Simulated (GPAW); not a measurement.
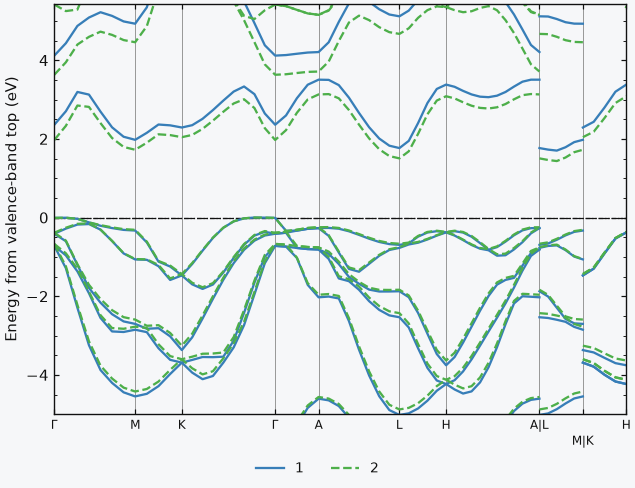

Band structures of CdI2-type SnS2, space group P-3m1 (No. 164), 3 atoms in the cell (a = 3.639 Å, c = 5.868 Å (hexagonal axes)), by two methods on the same cell. Each is counted from its own valence-band top.

Q: Which curve is which? The methods: PBE, SCAN.

A: 1 is SCAN; 2 is PBE. SCAN gives a gap of 1.70 eV along the path and PBE gives a gap of 1.44 eV along the path.

Settings. SCAN: SCAN with D3 dispersion, GPAW PAW data sets (gpaw-data 1.2.1), no spin polarisation, no spin-orbit coupling, 4×4×3 k mesh, Fermi-Dirac smearing of 0.05 eV (GPAW). PBE: GPAW PAW data sets (gpaw-data 1.2.1), no spin polarisation, no spin-orbit coupling, 6×6×3 k mesh, Fermi-Dirac smearing of 0.05 eV (GPAW 26.7.0).

Spin-orbit coupling is left out, which matters for Sn. LDA, GGA and most meta-GGA functionals understate gaps. SCAN: the k mesh is coarse, so the values aren't converged. SCAN: the PAW data sets were made with another functional.

Wall times with 3 atoms in the input: PBE band structure, 2.5 min on one thread of Arm Neoverse V2; SCAN+D3 band structure, 13 min on one thread of Arm Neoverse V1. Each time covers all that its run computed. The hosts were shared with other jobs, which can slow a run.
